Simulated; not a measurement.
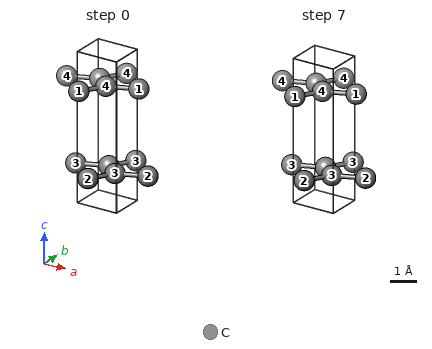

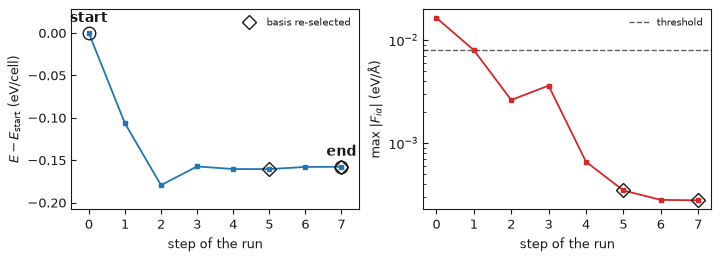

First and last geometry of a relaxation of solid C (set up in Fmmm), with the history of the run. Style: ball-and-stick. Shown: the cell of the calculation, slightly off an axis.

Case: relaxed at 12 GPa.

These are results of DFT LDA, scalar-relativistic, plane waves, PAW, not measurements. Set-up: plane-wave cutoff 420 eV; k-point mesh 20 × 20 × 8; occupations gaussian; smearing width 0.1 eV; target pressure 12 GPa; no spin polarisation; cell and atoms relaxed; force threshold 0.008 eV/Å; at most 50 steps.

**Read the history and describe the run.**

It converged. No atom moves by more than 0.005 Å relative to the cell. The drawn cell changes as follows: a = b 2.372 → 2.423 Å (+2.1 %), c 6.048 → 5.774 Å (−4.5 %); the volume changes by −0.4 %. Some distances before and after: C1–C4 1.370 → 1.400 Å. The space group stays Fmmm (No. 69). The energy falls by 0.158 eV per cell of the calculation in 5 accepted moves (7 points after the start). With the target pressure of 12 GPa, the enthalpy E + pV changes by −0.165 eV per cell of the calculation. Largest force component: 0.017 eV/Å at the start, 0.00028 eV/Å at the end. Pressure: 34.05 GPa at the start and 11.99 GPa at the end. The SCF was repeated twice at an unchanged geometry on a basis and grid sized afresh for the cell, which shifted the energy by 0.2 meV per cell of the calculation at most. The run took 90 s on 1 thread of Oxide Virtual Turin-like Processor (Zen 5) (shared host), peak memory 0.52 GiB.

| step | E − E(0), meV/atom | largest force component, eV/Å | pressure, GPa | volume, Å³/atom | note |
| --- | --- | --- | --- | --- | --- |
| 0 | 0.00 | 0.0165 | 34.05 | 7.375 |  |
| 1 | -26.62 | 0.0080 | 20.16 | 7.220 |  |
| 2 | -44.81 | 0.0026 | 11.00 | 7.430 |  |
| 3 | -39.30 | 0.0036 | 11.90 | 7.347 |  |
| 4 | -40.06 | 0.0007 | 12.00 | 7.358 |  |
| 5 | -40.09 | 0.0003 | 11.99 | 7.358 | same geometry, new basis |
| 6 | -39.46 | 0.0003 | 12.00 | 7.349 |  |
| 7 | -39.40 | 0.0003 | 11.99 | 7.349 | same geometry, new basis |

Limits of the set-up: without a dispersion correction the spacing of layers or molecules that only dispersion holds together is unreliable.
